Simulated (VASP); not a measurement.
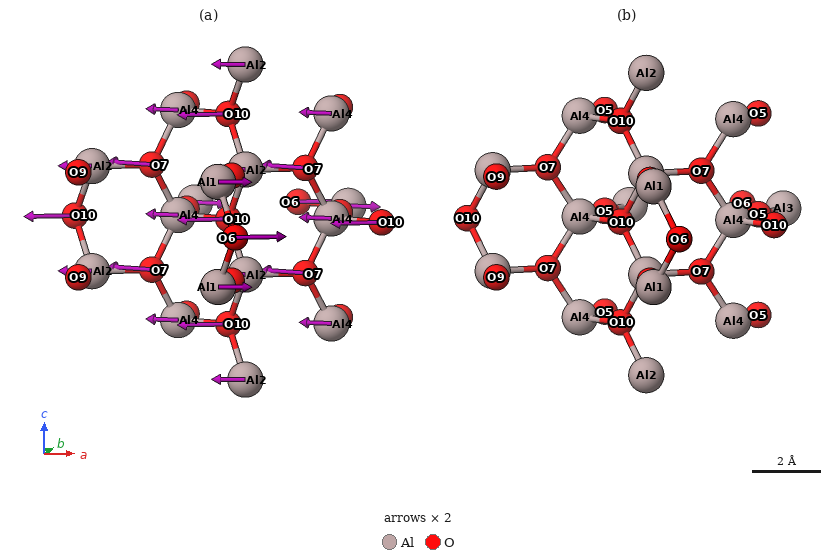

The structure of solid Al2O3 (set up in Pnnm) before (left) and after (right) a relaxation, at one scale. The purple arrows give the displacements (the part carried along by the change of the cell is left out), magnified 2 times.

Style: ball-and-stick. Shown: the atoms within 5.0 Å of the atom that moves most (axes of the cell of the calculation), slightly off an axis.

The run lets cell and atoms move.

All numbers below come from Kohn-Sham DFT of a periodic cell, PBEsol with D4, VASP PAW PBE potentials, recommended (VASP 6.6.1).

Input file:
```
SYSTEM = Al2O3
PREC = Accurate
ENCUT = 600
EDIFF = 1E-7
ISMEAR = -1
SIGMA = 0.05
LREAL = .False.
LASPH = .True.
NELM = 60
ALGO = Fast
ISIF = 3
LWAVE = .False.
LCHARG = .False.
GGA = PS
IVDW = 13
IBRION = 2
NSW = 40
EDIFFG = -0.02
```

Run as
```bash
cat potpaw_PBE.64/Al/POTCAR potpaw_PBE.64/O/POTCAR > POTCAR
mpirun -np 1 vasp_std > vasp.out
```

Describe what moved and what it gained.

The relaxation stopped without meeting its thresholds, so the last structure isn't shown to be converged. The largest moves relative to the cell, 0.78 Å, are those of O6, O7, O8 and O10. O10 goes roughly along [−3 −1 0]. Largest moves by element: O 0.78 Å, Al 0.51 Å. Cell: a 4.614 → 4.620 Å (+0.1 %), b 9.563 → 9.596 Å (+0.3 %), c 3.120 → 2.993 Å (−4.1 %). Volume −3.6 %. Some distances before and after: Al1–O6 1.823 → 1.795 Å, Al1–O9 1.679 → 1.675 Å. Among the angles between lasting bonds that change: O7–Al2–O9 116.8° → 111.9°, Al2–O10–Al2 117.7° → 113.0°, O10–Al2–O10 117.7° → 113.0°. The space group stays Pnnm (No. 58). The energy falls by 22.9 meV per atom in 39 geometry steps. The largest force component goes from 0.16 to 0.096 eV/Å. The pressure goes from −3.77 to −0.11 GPa.

Time and hardware: the PBEsol+D4 cell relaxation behind this (10 atoms in its input) lasted 44 min of wall time on one MPI rank of Intel Xeon 6975P-C (Granite Rapids). The host was shared with other jobs, which can slow a run.
